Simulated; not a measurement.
# Single-point calculation, with input and output: TiAl

TiAl (6 atoms in the cell), computed with DFT r2SCAN, scalar-relativistic, plane waves, PAW, no spin polarisation.

The structure derives from a Materials Project entry. It belongs to a series of runs on one base structure; here: the crystal above the cut slid by 0.3333 of the vector 1 a1 + 1 a2 (4.969 Å). Figures and captions count atoms from 1; the log counts them from 0 in places.

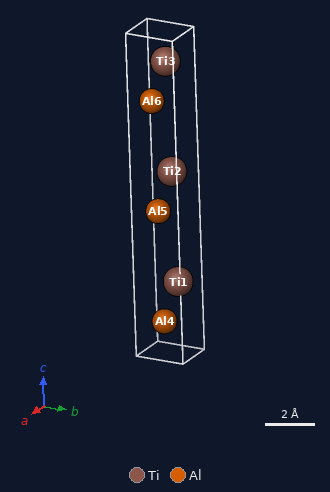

Fig. 1: The input geometry (ball-and-stick view of the cell of the calculation, seen slightly off an axis; atoms are numbered from 1 in the order of the input). An atom can appear more than once, as a periodic image. Near neighbours in the periodic cell (some may lie outside the picture): Ti has 6 Al at 2.85 Å and 6 Ti at 2.87 Å; Al has 6 Al at 2.87 Å and 6 Ti at 2.85 Å.

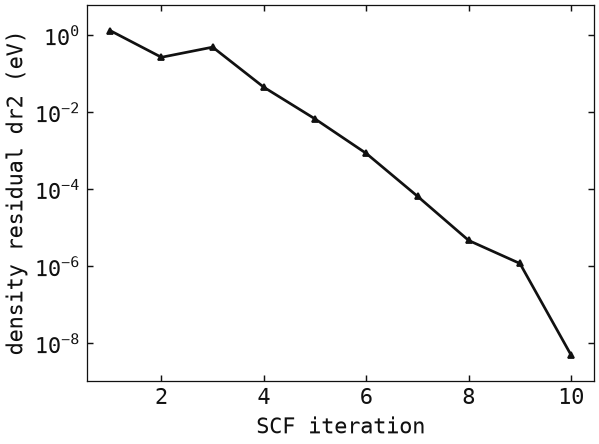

Fig. 2: Convergence of the self-consistent field: density residual dr2 against the SCF iteration. The residual falls almost steadily, with no more than small rises.

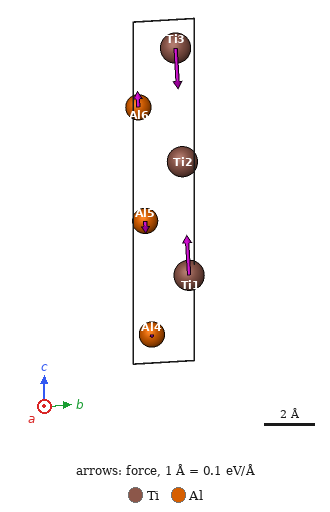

Fig. 3: Forces on the atoms as pink arrows (ball-and-stick view of the cell of the calculation, along the a axis; atoms are numbered from 1 in the order of the input); the smallest are left out. The largest act on Ti1, Ti3 (0.17 eV/Å); Al6 (0.07 eV/Å); Al5 (0.05 eV/Å). The geometry is not a stationary point of this energy.

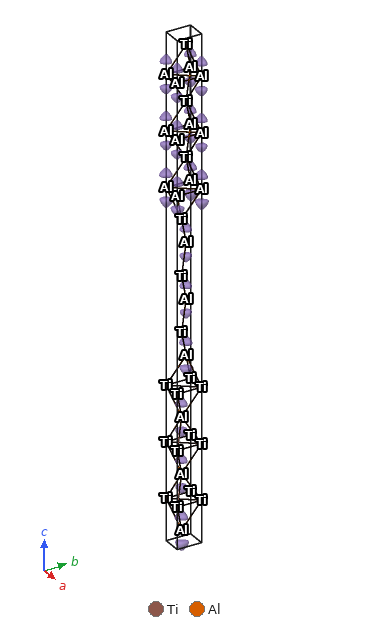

Fig. 4: Isosurface of the ELF at 0.75 (purple), seen slightly off an axis. Only the valence region is drawn (cores and ρ < 0.01 e/Å³ removed). Sticks mark near contacts. The outline is the cell set on symmetry axes. Values along some short contacts: Ti–Al (2.85 Å): the ELF is about 0.40 at the midpoint (nearly free electrons, as in a simple metal). Ti–Ti (2.87 Å): the ELF is about 0.30 at the midpoint (no localised pair between them). The plotted fields are those of the smooth pseudo-waves, so they aren't physical inside the PAW spheres.

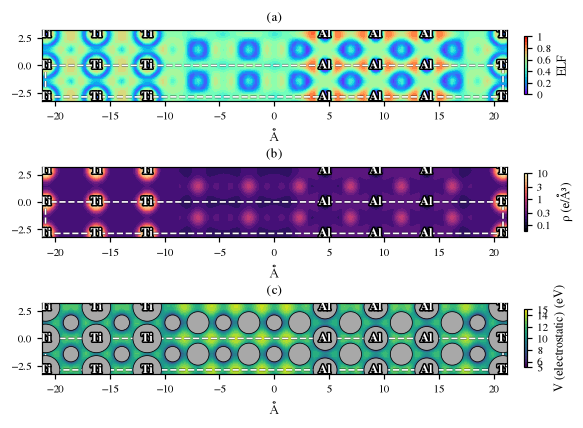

Fig. 5: (a) ELF; (b) valence electron density; (c) electrostatic potential (local pseudopotential plus Hartree) felt by an electron on the (11̄0) plane of the conventional cell. Grey discs, where drawn, cover atomic cores. Ti–Ti (2.87 Å): ρ at the midpoint is about 0.21 e/Å³; the ELF is about 0.25 at the midpoint; no shared electron pair. Away from the nuclei the density in this plane falls to 0.15 e/Å³ at its lowest. The strong features right at Ti lie inside the PAW spheres (semicore, d or f shells) and say nothing about bonding. Outside the cores the potential energy rises away from the atoms and is highest about 2.0 Å from the nearest atoms; outside the discs it spans about 8 eV, and its zero is arbitrary.

These pictures come from the run below.

The input:
```yaml
crystal:
  lattice:
    - [-2.8685970537, 0.0, 0.0]
    - [-1.4342985269, -2.4842779217, 0.0]
    - [-1.434155097, -0.8280098313, 13.9016027058]
  atoms:
    - { symbol: Ti, position: [-0.083319445, 0.916680555, 0.2499833333] }
    - { symbol: Ti, position: [-0.194419445, 0.805580555, 0.5833166667] }
    - { symbol: Ti, position: [-0.305519445, 0.694480555, 0.91665] }
    - { symbol: Al, position: [0.3055638883, 0.3055638883, 0.0833166667] }
    - { symbol: Al, position: [0.1944638883, 0.1944638883, 0.41665] }
    - { symbol: Al, position: [0.0833638883, 0.0833638883, 0.7499833333] }
basis:
  ecutwfc: 500
kpoints:
  mp_grid: { grid: [23, 23, 5] }
hamiltonian:
  xc: r2scan
scf:
  occupations: { method: gaussian, width: 0.15 }
output:
  forces: true
  stress: true
  eigenvalues: true
  write_density: true
  write_potential: true
  elf: true
  volumetric_format: npy
```

Run as:
```bash
dft run input.yaml --threads 2 --pin off --max-ram 5120MiB --backend cpu --events-out ev --progress --plain --runs-dir out
```

What the program printed:
```
Engine: dft, x86_64-unknown-linux-gnu
Pseudopotentials: kind: paw
Pseudopotential: Ti, paw, valence charge 12, recommended cutoff 500 eV (meta_gga), Ti.paw
Pseudopotential: Al, paw, valence charge 3, recommended cutoff 500 eV (meta_gga), Al.paw
Functional definition: r2SCAN
  parameter k0 = 0.174
  parameter k1 = 0.065
  parameter a1 = 4.9479
  exchange = r2scan_x(k0 = k0, k1 = k1, a1 = a1)
  correlation = r2scan_c
Crystal: 6 atoms, lattice volume = 99.068 Å³
Basis set: ecut = 500 eV, 2505 PW (Γ), exchange–correlation on 96×96×432 points (64 copies of the dense FFT grid, shifted against one another)
Bands: 29, of which v1, the nominal top of the filled ones, is band 23 counted from 1 (22 counted from 0)
Symmetry: 2 space group operations
Space group: Cm (ITA 8), of the structure as read, at distance tolerance 4.6e-5 Å
k-points: 696 of 2645 (time reversal used)
Non-local potential: Ti, projectors of the file, l = 0: 3, l = 1: 2, l = 2: 3, l = 3: 1
Non-local potential: Al, projectors of the file, l = 0: 2, l = 1: 2, l = 2: 1
PAW form: soft (Blöchl's): semilocal exchange-correlation on the pseudo side does not see the compensation charge
PAW frozen core: Ti, regenerated for the run's functional (the file was generated under x = pbe(κ = 0.804, μ = 0.2195149727645171), c = pbe(β = 0.06672455060314922))
PAW frozen core: Al, regenerated for the run's functional (the file was generated under x = pbe(κ = 0.804, μ = 0.2195149727645171), c = pbe(β = 0.06672455060314922))
PAW one-centre angular grid: Ti, 590 points (default); XC on 160 Gauss nodes
PAW one-centre angular grid: Al, 302 points (default); XC on 160 Gauss nodes
Initial density: superposition of atomic densities (neutral atoms: chi_scale 0, normalization atom), corrected by the library's trained network
Initial wavefunctions: pseudopotential atomic-orbital guess
Functional: x = r2scan, c = r2scan; τ floored in thin density (d = 2e-4 eV/Å³)
SCF iter   1: F=—  HF=-9135.889794 eV  |F-HF|=—  |Δ(HF+E_count)|=         —  Δρ=1.81e-2  dr2=1.33e0  dr2_τ=4.46e-2  ethr=1.77e-3  ⟨swp⟩=5.4  Hψ=90139  notcnv=0
preconditioner: auto → Kerker (q_TF=auto, 2.392 Å⁻¹)  [metal: Δε(μ)=0.000 eV  Ē_g=4.294 eV  σ=0.150 eV  W_gap=0.00  n_scr=10 (ndim 8)  ℏωp=17.1 eV  f_vac=0.000  D(μ)=6.69/eV (n_scr^D=80)]
SCF iter   2: F=—  HF=-9135.915173 eV  |F-HF|=—  |Δ(HF+E_count)|=   2.54e-2  Δρ=9.06e-3  dr2=2.70e-1  dr2_τ=1.24e-2  ethr=1.77e-3  ⟨swp⟩=2.9  Hψ=35396  notcnv=0  defer=629
SCF iter   3: F=—  HF=-9135.913159 eV  |F-HF|=—  |Δ(HF+E_count)|=   2.01e-3  Δρ=6.35e-3  dr2=4.95e-1  dr2_τ=4.36e-3  ethr=6.00e-4  ⟨swp⟩=2.5  Hψ=35865  notcnv=0  defer=614
SCF iter   4: F=—  HF=-9135.907050 eV  |F-HF|=—  |Δ(HF+E_count)|=   6.11e-3  Δρ=2.35e-3  dr2=4.50e-2  dr2_τ=3.70e-4  ethr=6.00e-4  ⟨swp⟩=1.2  Hψ=22243  notcnv=0  defer=614
SCF iter   5: F=—  HF=-9135.907056 eV  |F-HF|=—  |Δ(HF+E_count)|=   6.44e-6  Δρ=1.01e-3  dr2=6.76e-3  dr2_τ=8.95e-5  ethr=1.00e-4  ⟨swp⟩=1.2  Hψ=21316  notcnv=0  defer=615
SCF iter   6: F=—  HF=-9135.906937 eV  |F-HF|=—  |Δ(HF+E_count)|=   1.19e-4  Δρ=4.52e-4  dr2=8.59e-4  dr2_τ=1.30e-5  ethr=1.50e-5  ⟨swp⟩=1.0  Hψ=19806  notcnv=0  defer=615
SCF iter   7: F=—  HF=-9135.906923 eV  |F-HF|=—  |Δ(HF+E_count)|=   1.40e-5  Δρ=1.28e-4  dr2=6.63e-5  dr2_τ=6.40e-7  ethr=1.91e-6  ⟨swp⟩=1.0  Hψ=19623  notcnv=0  defer=614
SCF iter   8: F=—  HF=-9135.906922 eV  |F-HF|=—  |Δ(HF+E_count)|=   1.37e-6  Δρ=3.69e-5  dr2=4.71e-6  dr2_τ=2.32e-8  ethr=1.47e-7  ⟨swp⟩=1.1  Hψ=20221  notcnv=0  defer=608
SCF iter   9: F=—  HF=-9135.906922 eV  |F-HF|=—  |Δ(HF+E_count)|=   7.02e-8  Δρ=1.15e-5  dr2=1.19e-6  dr2_τ=4.90e-9  ethr=1.05e-8  ⟨swp⟩=1.0  Hψ=19619  notcnv=0  defer=608
SCF iter  10: F=-9135.906922 eV  HF=-9135.906922 eV  |F-HF|=4.23e-9  |Δ(HF+E_count)|=   2.05e-8  Δρ=1.14e-6  dr2=4.94e-9  dr2_τ=5.70e-11  ethr=2.22e-10  ⟨swp⟩=10.0  Hψ=117754  notcnv=0
SCF 1 converged in 10 iterations: F = -9135.906922 eV  dr2 = 4.94e-9
  greatest PAW one-centre occupation: 1.001 electrons in one spin orbital (limit 2), on the Ti atom at site 0 (counted from 0), in its partial waves of l = 1
SCF converged after 10 iterations
Free energy (F): -9135.906922 eV
Harris-Foulkes:  -9135.906922 eV  (|F-HF|=4.23e-9)
Internal energy: -9135.826607 eV  (E = F + TS)
E sigma→0 (E₀):  -9135.866764 eV
Entropy (-TS):   -0.080315 eV (-13.386 meV/atom)
Fermi energy:    10.615829 eV
--- Per-component energies (eV) ---
  E_band       = -545.746499
  E_kinetic    = 888.205732
  E_local      = -3432.868240  (includes V_loc(G=0)·N_el)
  E_nonlocal   = 51.938861
  E_hartree    = 1480.019861
  E_xc         = -389.689340
  E_vxc        = -492.826940  (∫ρ·V_xc dr)
  E_paw        = -4590.209271  (= ΣΔE_a)
  E_vpaw       = -551.253932  (= ΣTr[D̂ρ^β])
  E_aug_tail   = 0.000267  (compensation charges beyond the density's cutoff)
  E_vtau       = 31.018568  (kinetic-family band-sum trace: ∫τ·v_τ [+ j·A + Jᵃ·Aᵃ] dr)
  E_ewald      = -3142.283781
  E_core_change = -0.940696  (= ΣΔE_core)
  E_smearing   = -0.080315  (= −TS)
  E_closure    = -0.000000  (closes the sum)
  Σ components = -9135.906922   (vs F -9135.906922, Δ=0.00e0)
--- Forces (eV/Å), atoms counted from 1 ---
  atom   1  Ti     0.00006902     0.00003985     0.16662451
  atom   2  Ti     0.00002087     0.00001205     0.00305291
  atom   3  Ti     0.00010123     0.00005845    -0.16967421
  atom   4  Al    -0.00016699    -0.00009641    -0.01502490
  atom   5  Al    -0.00000737    -0.00000425    -0.05293141
  atom   6  Al    -0.00001631    -0.00000942     0.06795915
  max |Σ_I F_I| component: 6.05e-6 eV/Å
--- Stress (GPa, compression-positive) ---
        0.164383      -0.001679       0.000087
       -0.001679       0.166321       0.000050
        0.000087       0.000050       0.054386
  P = ⅓ Tr σ = 0.1284 GPa (1.284 kbar)
--- Band table (eV; the first three rows and the last of 696) ---
  k-point 0: bands = ["-48.3183", "-48.3044", "-48.2527", "-23.5801", "-23.5761", "-23.5228", "-23.1665", "-23.1665", "-23.1419", "-23.1419", "-23.0849", "-23.0849", "0.9929", "1.6176", "1.7925", "5.4573", "5.5928", "8.1470", "8.5187", "9.9421", "10.0539", "11.9471", "11.9471", "11.9810", "11.9810", "12.0611", "12.0611", "13.5277", "13.5277"]
  k-point 1: bands = ["-48.3183", "-48.3044", "-48.2527", "-23.5801", "-23.5761", "-23.5228", "-23.1665", "-23.1665", "-23.1419", "-23.1419", "-23.0849", "-23.0849", "1.0164", "1.4917", "1.9103", "5.1290", "6.0287", "7.7448", "8.8616", "9.8210", "10.1127", "11.9470", "11.9471", "11.9810", "11.9810", "12.0611", "12.0611", "13.5296", "13.5296"]
  k-point 2: bands = ["-48.3183", "-48.3044", "-48.2527", "-23.5801", "-23.5761", "-23.5228", "-23.1665", "-23.1665", "-23.1419", "-23.1419", "-23.0849", "-23.0849", "1.0699", "1.3521", "2.0221", "4.9086", "6.5860", "7.1725", "9.2617", "9.5878", "10.1573", "11.9470", "11.9471", "11.9810", "11.9810", "12.0611", "12.0611", "13.5332", "13.5332"]
  k-point 695: bands = ["-48.2180", "-48.2043", "-48.1530", "-23.7652", "-23.7396", "-23.6804", "-23.4785", "-23.4760", "-23.4227", "-23.3111", "-23.2863", "-23.2288", "6.5655", "6.7643", "6.9648", "7.1673", "7.4788", "7.7462", "8.7044", "9.1148", "9.4396", "9.5995", "10.3645", "10.7108", "11.6237", "12.1744", "12.5990", "12.7625", "12.8374"]
```

Results in brief:

| quantity | value |
| --- | --- |
| outcome | converged |
| space group (tolerance 0.01 Å) | R3m (160) |
| electrons treated | 45 |
| free energy | −9135.9069 eV |
| Fermi energy | 10.616 eV |
| gap on the k-point mesh | none (metallic) |
| pressure | 0.13 GPa |
| largest force (length of the vector) | 0.170 eV/Å |
| hardware | 2 threads of AMD EPYC (Zen 5), 32 GiB of memory available, shared host |
| wall time | 78 s (CPU time 2.6 min) |
| peak memory | 2.1 GiB |
